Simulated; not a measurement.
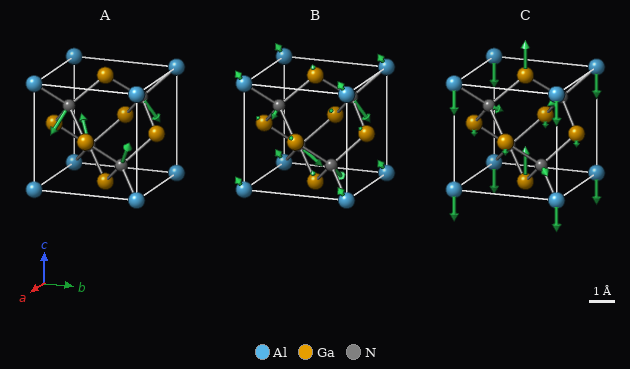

Three optical modes of a crystal of AlGa$_{3}$N$_{4}$ at the zone centre, in no order (one member of each degenerate set). Displacements are drawn as green arrows; their common scale and sign are arbitrary. Style: ball-and-stick. Shown: the cell of the calculation, slightly off an axis.

The calculation used DFT r2SCAN, scalar-relativistic, plane waves, PAW. Settings: plane-wave cutoff 500 eV; k-point mesh 6 × 6 × 6; occupations gaussian; smearing width 0.05 eV; no spin polarisation.

Frequencies are those without the non-analytic (LO–TO) term.

Rank the modes by frequency, softest first.

C (242 cm⁻¹), B (572 cm⁻¹), A (692 cm⁻¹). C, T₂: It mainly bends the Al–N, Ga–N bonds; the kinetic energy is shared as Ga 72 %, Al 19 %, N 9 %. B, T₂: It stretches the Ga–N bonds (1.95 Å); the kinetic energy is shared as N 82 %, Ga 10 %, Al 8 %. A, E: The Al and Ga atoms stay at rest; atoms of one kind move against one another, with no net shift of their sublattice; it stretches the Ga–N bonds (1.95 Å).

Timing: a run of the r2SCAN phonon calculation behind this took 2.9 min of wall time on 2 threads of Arm Neoverse V1, with a peak memory of 1.1 GiB. Launch command: `dft run input.yaml --threads 2 --pin off --max-ram 5120MiB --backend cpu --events-out ev --progress --plain --runs-dir out`. The host was shared, and the program was a development build.
